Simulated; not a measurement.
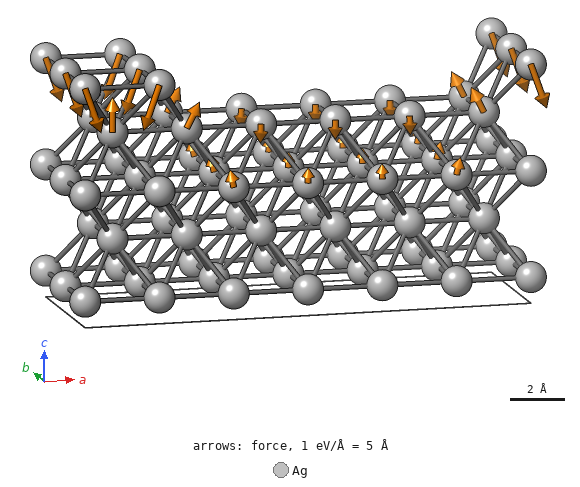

Starting geometry of a slab of composition Ag (cut from the Fm-3m phase) with the computed forces as orange arrows. A ball-and-stick model of the 1 × 2 repeat of the cell, outlined in the plane, without the vacuum, seen slightly off an axis.

Case: stripe over 2 of 6 cells, two steps. 12 atoms are held fixed.

Level of theory: DFT PBEsol, scalar-relativistic, plane waves, PAW.

Input
```yaml
crystal:
  lattice:
    - [17.2014100833, 0.0, 0.0]
    - [0.0, 2.8669016806, 0.0]
    - [0.0, 0.0, 20.1088224773]
  atoms:
    - { symbol: Ag, position: [0.0, 0.0, 0.0745941241] }
    - { symbol: Ag, position: [0.0833333333, 0.5, 0.1754058759] }
    - { symbol: Ag, position: [0.1666666667, 0.0, 0.0745941241] }
    - { symbol: Ag, position: [0.25, 0.5, 0.1754058759] }
    - { symbol: Ag, position: [0.3333333333, 0.0, 0.0745941241] }
    - { symbol: Ag, position: [0.4166666667, 0.5, 0.1754058759] }
    - { symbol: Ag, position: [0.5, 1.0, 0.0745941241] }
    - { symbol: Ag, position: [0.5833333333, 0.5, 0.1754058759] }
    - { symbol: Ag, position: [0.6666666667, 0.0, 0.0745941241] }
    - { symbol: Ag, position: [0.75, 0.5, 0.1754058759] }
    - { symbol: Ag, position: [0.8333333333, 0.0, 0.0745941241] }
    - { symbol: Ag, position: [0.9166666667, 0.5, 0.1754058759] }
    - { symbol: Ag, position: [0.0, 0.0, 0.2762176276] }
    - { symbol: Ag, position: [0.0833333333, 0.5, 0.3770293793] }
    - { symbol: Ag, position: [0.1666666667, 0.0, 0.2762176276] }
    - { symbol: Ag, position: [0.25, 0.5, 0.3770293793] }
    - { symbol: Ag, position: [0.3333333333, 0.0, 0.2762176276] }
    - { symbol: Ag, position: [0.4166666667, 0.5, 0.3770293793] }
    - { symbol: Ag, position: [0.5, 1.0, 0.2762176276] }
    - { symbol: Ag, position: [0.5833333333, 0.5, 0.3770293793] }
    - { symbol: Ag, position: [0.6666666667, 0.0, 0.2762176276] }
    - { symbol: Ag, position: [0.75, 0.5, 0.3770293793] }
    - { symbol: Ag, position: [0.8333333333, 0.0, 0.2762176276] }
    - { symbol: Ag, position: [0.9166666667, 0.5, 0.3770293793] }
    - { symbol: Ag, position: [0.0, 0.0, 0.4778411311] }
    - { symbol: Ag, position: [0.1666666667, 0.0, 0.4778411311] }
basis:
  ecutwfc: 420
kpoints:
  mp_grid: { grid: [2, 12, 1] }
hamiltonian:
  xc: pbesol
scf:
  occupations: { method: gaussian, width: 0.1 }
output:
  forces: true
  eigenvalues: true
  populations: true
  write_density: true
  write_potential: true
  elf: true
  volumetric_format: npy
relax:
  adjacent_minimum: "off"
  f_tol: 0.02
  max_steps: 45
  constraints: [{ sites: [0, 1, 2, 3, 4, 5, 6, 7, 8, 9, 10, 11] }]
efield:
  axis: 3
  dipole_correction: true
  ramp_width: 0.04
```

Command:
```bash
dft run input.yaml --threads 4 --pin off --max-ram 11264MiB --backend cpu --events-out ev --progress --plain --runs-dir out
```

Is this structure relaxed? If not, where do the atoms go?

Answer. It isn't relaxed: the largest force vector, on Ag atoms, is 0.37 eV/Å. The final displacements follow the starting forces only in part (cosine between the two patterns 0.74). The largest moves, 0.13 Å, are those of Ag25 and Ag26. Ag26 goes at 11° to the normal (−c side). The lattice vectors keep their values. Among the contacts that change: Ag14–Ag25 2.867 → 2.797 Å, Ag14–Ag16 2.867 → 2.929 Å, Ag13–Ag24 2.867 → 2.922 Å, Ag16–Ag18 2.867 → 2.824 Å. The energy falls by 64.8 meV per cell of the calculation in 3 accepted moves (4 points after the start). Largest force component left free by the constraints: 0.34 eV/Å at the start, 0.002 eV/Å at the end. 1 step only repeated the SCF at the same geometry. Cost: 8.7 min on 4 threads of Intel(R) Xeon(R) Platinum 8375C CPU @ 2.90GHz (Ice Lake) (shared host), peak memory 6.4 GiB.
